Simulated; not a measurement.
# Ba2MgWO6 (Fm-3m): single point, by script

What energy and properties does Ba2MgWO6 (Fm-3m) have at the given structure? Wanted for Ba2MgWO6 (Fm-3m): a single point.

Program: an electronic-structure code through its Python package. Level of theory: DFT PBEsol+D4, plane waves, PAW. These are calculated values, not measurements.

### Step 1. Starting point

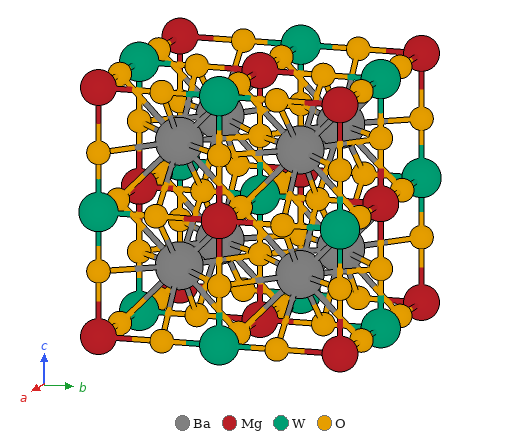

The starting structure, viewed slightly off an axis; barium grey, magnesium red, tungsten teal, oxygen amber. The cell is the conventional one. Atoms on cell faces are repeated.

No structure file is read: the coordinates are typed or built in the script.

### Step 2. Script

File run_scf.py:

```python
# -*- coding: utf-8 -*-
'''SCF run for Ba2MgWO6.'''

from collections import defaultdict
from pathlib import Path

import dft as az
import numpy as np

cell = (
    az.Lattice.fcc(8.1078)
    .space_group(225)
    .atom('Ba', (0.25, 0.75, 0.75))
    .atom('Mg', (0.0, 0.0, 0.0))
    .atom('W', (0.5, 0.0, 0.0))
    .atom('O', (0.26203, 0.0, 0.0))
    .primitive()
)

# the calculation
job = (
    cell.calculation()
    .kpoints(4, 4, 4, center='gamma')
    .mixing('broyden', ndim=8, beta=0.6)
    .occupations('fixed')
    .functional('pbesol', dispersion='d4')
    .scf(lower_state_search='light')
    .basis(47 * az.Ry)
    .compute(density=True, potential=True, electron_localization_function=True, output_files={'volumetric_format': 'npy'}, band_table=True, density_of_states={'energy_step': 0.1, 'method': 'smearing', 'broadening_width': 0.2, 'projected': True})
)
session = job.session()
planned = session.plan(threads=1)
out = planned.execute()
summary = out.report

print(f'free energy      {summary["free_energy_ev"]:.5f} eV')
print(f'per atom         {summary["free_energy_ev"] / len(out.lattice.sites):.5f} eV')
print(f'SCF iterations   {summary["n_iterations"]}  (converged: {summary["converged"]})')

folder = Path(out.write_results('fields'))
print('densities in e/A^3, potentials in eV, ELF without unit')
for name in sorted(p.name for p in folder.glob('*.npy')):
    field = np.load(folder / name)
    print(f'{name:16s} {str(field.shape):16s} min {field.min():10.4f}  mean {field.mean():10.4f}  max {field.max():10.4f}')

# direct or indirect, as far as the mesh can tell
levels = np.array(summary['eigenvalues_ev'])
filled = round(summary['n_electrons'] / 2)
top, bottom = levels[:, filled - 1], levels[:, filled]
print('top of band', filled, 'at k =', summary['kpoints_frac'][top.argmax()], f'{top.max():.4f} eV')
print('bottom of band', filled + 1, 'at k =', summary['kpoints_frac'][bottom.argmin()], f'{bottom.min():.4f} eV')
print(f'gap by band count {bottom.min() - top.max():.3f} eV, least direct gap {(bottom - top).min():.3f} eV')

dos = out.density_of_states()
energy = np.asarray(dos.energies_ev) - dos.fermi_ev
projected = out.projected_density_of_states()
by_shell = defaultdict(float)
for site in projected.sites:
    for shell in site.shells:
        for part in shell.curves:
            by_shell[f'{site.species} {"spdf"[shell.l]}'] += np.sum(part.g_bin_mean_per_ev, axis=0)
print('E - E_F  ' + ' '.join(f'{name:>7s}' for name in by_shell))
for e in np.arange(-6, 6 + 0.1, 1.0):
    print(f'{e:7.1f}  ' + ' '.join(f'{np.interp(e, energy, curve):7.3f}' for curve in by_shell.values()))
```

### Step 3. Running it

Launch:

```sh
$ python run_scf.py
```

Output:

```text
free energy      -27273.26606 eV
per atom         -2727.32661 eV
SCF iterations   7  (converged: True)
densities in e/A^3, potentials in eV, ELF without unit
elf.npy          (48, 48, 48)     min     0.0000  mean     0.3483  max     0.8818
rho.npy          (48, 48, 48)     min     0.0344  mean     0.6004  max    31.4044
v_es.npy         (48, 48, 48)     min   -88.8529  mean     5.1184  max    14.8563
v_tot.npy        (48, 48, 48)     min  -107.1072  mean    -6.1029  max     8.1112
top of band 40 at k = [0.0, 0.0, 0.0] 9.7448 eV
bottom of band 41 at k = [0.0, -0.5, -0.5] 12.6711 eV
gap by band count 2.926 eV, least direct gap 2.976 eV
E - E_F     Ba s    Ba p    Mg s    Mg p     W s     W p     W d     O s     O p
   -6.0    0.000   0.000   0.000   0.000   0.000   0.000   0.000   0.000   0.000
   -5.0    0.009   0.026   0.320   0.000   0.065   0.004   0.485   0.082   2.239
   -4.0    0.123   0.124   0.002   0.000   0.072   0.001   1.678   0.233   4.522
   -3.0    0.016   0.079   0.052   0.000   0.003   0.033   0.195   0.022   2.374
   -2.0    0.129   0.113   0.014   0.000   0.003   0.062   0.030   0.055   5.712
   -1.0    0.120   0.184   0.013   0.000   0.004   0.014   0.065   0.046  10.745
    0.0    0.000   0.011   0.000   0.000   0.000   0.001   0.003   0.001   2.678
    1.0    0.000   0.000   0.000   0.000   0.000   0.000   0.000   0.000   0.000
    2.0    0.000   0.000   0.000   0.000   0.000   0.000   0.000   0.000   0.000
    3.0    0.076   0.001   0.001   0.000   0.000   0.000   0.795   0.001   0.359
    4.0    0.022   0.002   0.001   0.000   0.000   0.000   1.963   0.003   1.220
    5.0    0.000   0.000   0.000   0.000   0.000   0.000   0.005   0.001   0.000
    6.0    0.036   0.000   0.006   0.000   0.003   0.000   0.027   0.013   0.025
```

Run time: 6.8 s. Hardware: 1 thread of Arm Neoverse V2, shared host; peak memory 0.53 GiB.

### Step 4. The run's own record

From the engine's report, whether the script printed it or not:

```csv
item,value
SCF cycles in all,7
k-points solved,8
plane waves,4909
bands,50
valence electrons,80
free energy (eV),-27273.26606
Fermi level (eV),9.745
"lowest empty less highest filled level on the mesh, by band count (eV)",2.926
```

### Step 5. Density of states

From dos.tsv among the run's results, states per cell in windows of 2 eV from the Fermi level (on a coarse mesh the curve is spiky, and it ends where the bands solved end):

```csv
from,to,states
-10,-8,7.11
-8,-6,0.00
-6,-4,5.98
-4,-2,10.92
-2,0,18.82
0,2,0.28
2,4,5.48
4,6,1.35
6,8,9.40
```

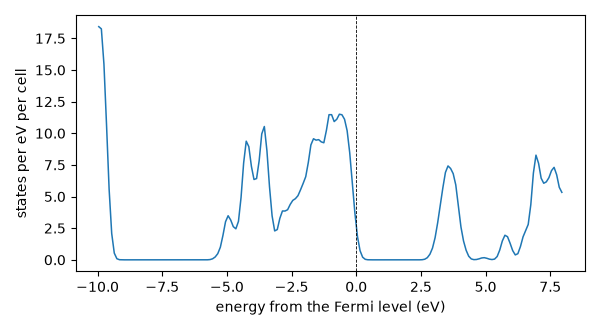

Density of states.

### Step 6. Fields in real space

Axes a, b and c in the maps are those of the conventional cell.

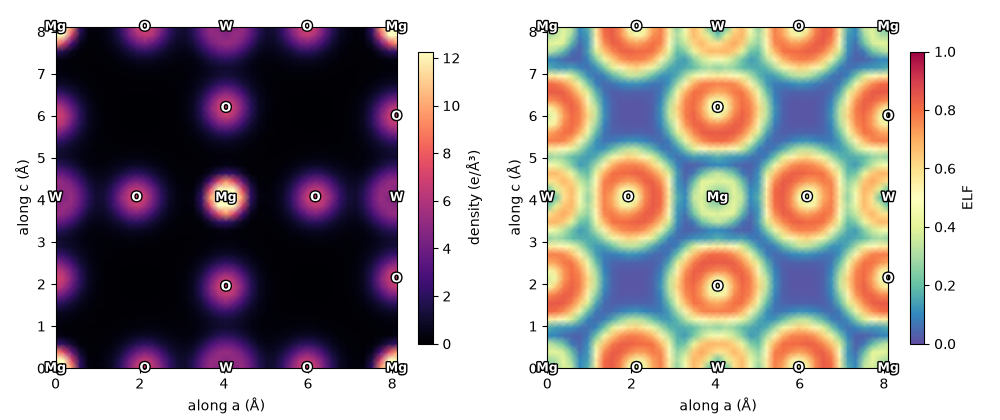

Density (left) and ELF (right) in the ac plane at y = 0.000 (fractional), which holds Mg and W and O. Only atoms in the plane are labelled; the density scale stops at 12.27 e/Å³. Both are smooth PAW fields of the valence electrons: close to the nuclei they are not physical.

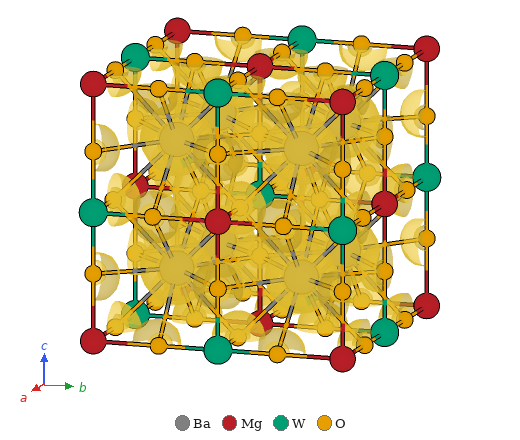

Surface of ELF = 0.74, a little under the main maxima, drawn in one cell.

Maxima of ELF outside the ion cores: 0.84 in the shell around O, 0.6 Å from O; 0.80 beside O, off the lines to its neighbours, 0.7 Å from O.

### Step 7. Again, from the shell

The engine's input of that run, saved to a file, gives the whole log.

File input.yaml:

```yaml
crystal:
  lattice: { bravais: fcc, a: 8.1078 }
  space_group: 225
  atoms:
    - { symbol: Ba, position: [0.25, 0.75, 0.75] }
    - { symbol: Mg, position: [0.0, 0.0, 0.0] }
    - { symbol: W, position: [0.5, 0.0, 0.0] }
    - { symbol: O, position: [0.26203, 0.0, 0.0] }
  reduce_to_primitive: true
basis:
  ecutwfc: 639.4675767807
kpoints:
  mp_grid: { grid: [4, 4, 4], shift: [0.0, 0.0, 0.0] }
hamiltonian:
  xc: pbesol
  dispersion: d4
scf:
  lower_state_search: light
  mixing: { algorithm: broyden, beta: 0.6, ndim: 8 }
  occupations: { method: fixed }
output:
  write_density: true
  write_potential: true
  volumetric_format: npy
  elf: true
  dos: { de: 0.1, method: { smearing: { sigma: 0.2 } }, projected: true }
  eigenvalues: true
```

Launch:

```sh
$ dft run input.yaml --threads 1 --pin off --max-ram 3072MiB --backend cpu --events-out ev --progress --plain --runs-dir out
```

Output (excerpt; [...] marks lines left out):

```text
Warning: RAYON_NUM_THREADS=1 ignored (pool sized by the plan → 1); use --threads N
crystal.space_group: 225 is read as Fm-3m: the typed cell holds Ba8Mg4W4O24 (Ba 8c, Mg 4a, W 4b, O 24e). Least distances (Å): Ba–Ba 4.054, Ba–Mg 3.511, Ba–W 3.511, Ba–O 2.868, Mg–Mg 5.733, Mg–W 4.054, Mg–O 2.124, W–W 5.733, W–O 1.929, O–O 2.729
[...]
Pseudopotentials: kind: paw
Pseudopotential: Ba, paw, valence charge 10, recommended cutoff 420 eV (normal), Ba.paw
Pseudopotential: Mg, paw, valence charge 10, recommended cutoff 420 eV (normal), Mg.paw
Pseudopotential: W, paw, valence charge 14, recommended cutoff 420 eV (normal), W.paw
Pseudopotential: O, paw, valence charge 6, recommended cutoff 420 eV (normal), O.paw
Functional definition: PBEsol
[...]
Crystal: 10 atoms, lattice volume = 133.244 Å³
Basis set: ecut = 639.4675767807 eV, 4909 PW (Γ)
Bands: 50, of which v1, the nominal top of the filled ones, is band 40 counted from 1 (39 counted from 0)
Symmetry: 48 space group operations
Space group: Fm-3m (ITA 225), of the structure as read, at distance tolerance 5.1e-5 Å
k-points: 8 of 64
[...]
SCF iter   1: F=—  HF=-27273.344204 eV  |F-HF|=—  |Δ(HF+E_count)|=         —  Δρ=1.65e-2  dr2=3.20e-1  ethr=1.77e-3  ⟨swp⟩=4.5  Hψ=1427  notcnv=0  defer=55
[...]
SCF iter   7: F=-27273.266065 eV  HF=-27273.266065 eV  |F-HF|=1.41e-8  |Δ(HF+E_count)|=   2.82e-7  Δρ=7.55e-6  dr2=5.19e-8  ethr=1.25e-10  ⟨swp⟩=12.6  Hψ=2118  notcnv=0
[...]
SCF converged after 7 iterations
Stability not checked: this state was not tested for a lower state beside it, because the mixer in use, unlike msr1, does not test its closes by its own steps (another_mixer; see scf.mixing.algorithm and scf.lower_state_search)
Free energy (F): -27273.266065 eV
[...]
E sigma→0 (E₀):  -27273.266065 eV
Fermi energy:    9.744755 eV
[...]
--- Band table (eV; the first three rows and the last of 8) ---
[...]
```

Wall time 6.2 s (1 thread of Arm Neoverse V2, shared host); peak memory 0.46 GiB.

Script and command line differ by 0.000 meV in the energy.

### Step 8. Results

| quantity | value |
| --- | --- |
| free energy | -27273.2661 eV (-2727.3266 eV/atom) |
| gap on the mesh | 2.93 eV |
| highest ELF outside the cores | 0.84, in the shell around O |

In words: On the mesh the gap is 2.93 eV; the true edges may lie between its points. Expect the measured gap to be wider: this rung tends to fall short. Spin-orbit coupling is left out, which matters for the heavy elements here. Notes:
- The settings weren't tested for convergence.
- No spin polarisation was allowed.
- Semilocal gaps usually lie well under measured ones.
- Under fixed occupations the level called the Fermi level is the highest filled one on the SCF mesh; off the mesh a filled band can lie a little above it.
- Projections exist only for the shells that the potentials hold, some of them semicore, and samples at single energies can miss narrow peaks.
- The empty d shell of the heavier alkali and alkaline-earth atoms, which makes much of a conduction band, may have no channel.
- The crystal has a gap of about 2.93 eV on the mesh; any density of states at or just above the Fermi level is the tail of the broadening.
- Grid values close to the nuclei reflect the PAW or pseudopotential construction, not the all-electron fields.
- The structure is a deposited one; the phase is the one named, whichever is stable at ambient conditions.
- Gaps and levels are Kohn-Sham values on a finite set of k-points, without spin-orbit coupling.
- The computed bands are complete only to about 8.0 eV above the Fermi level; beyond that the density of states is undercounted.
